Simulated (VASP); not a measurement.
## Optical-spectrum calculation of CoSi (part 4 of 4)

The same run, continued: CoSi (2 atoms in the cell); Kohn-Sham DFT of a periodic cell, PBE, VASP PAW PBE potentials, recommended, spin-polarised (VASP 6.6.1); cutoff 520 eV, 9×10×9 k-mesh, Gaussian smearing of 0.02 eV, collinear spins. The structure derives from a Materials Project entry. It belongs to a series of runs on one base structure; here: all atoms moved at random, sigma 0.25 A a component, cell strained at random, sigma 0.03.

Geometry of the input (Å; fractional positions):
```
2.8723  -0.0393  0.0097
-0.0393  2.7430  -0.0241
0.0097  -0.0241  2.8315
Co 0.9211  0.9949  0.9023
Si 0.5789  0.5051  0.5977
```

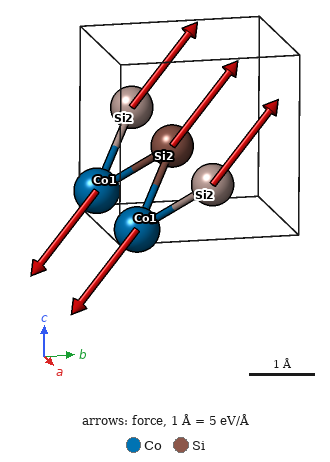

Fig. 1: Forces on the atoms as red arrows (ball-and-stick view of the cell of the calculation, set on other vectors, seen slightly off an axis; neighbours outside the cell are drawn fainter; atoms are numbered from 1 in the order of the input). The largest act on Co1 (8.59 eV/Å); Si2 (8.59 eV/Å). The geometry is not a stationary point of this energy.

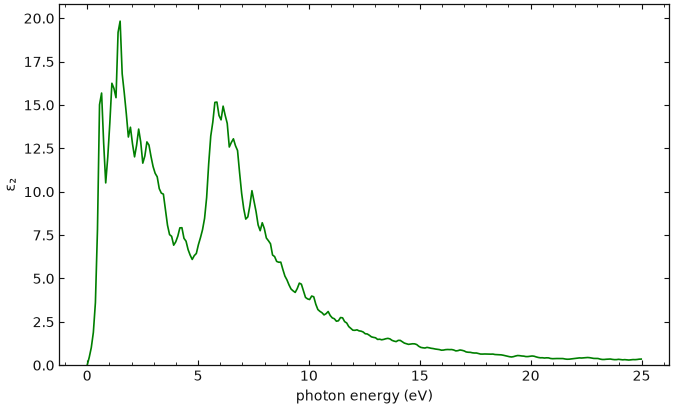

Fig. 2: Imaginary part of the dielectric function (first component that the program prints). The highest peak, 19.8, lies at 1.49 eV.

## Key numbers

| quantity | value |
| --- | --- |
| outcome | converged |
| space group (tolerance 0.01 Å) | P1 (1) |
| electrons treated | 13 |
| free energy | −11.1777 eV |
| Fermi energy of the self-consistent step | 11.869 eV |
| gap on the k-point mesh | none (metallic) |
| net moment of the cell | 0.00 μB |
| pressure | 44.47 GPa |
| largest force (length of the vector) | 8.587 eV/Å |
| wall time | 5.4 min |
| peak memory | 0.79 GiB |

Hardware: one MPI rank of Intel Xeon Platinum 8488C (Sapphire Rapids). The host was shared with other jobs.
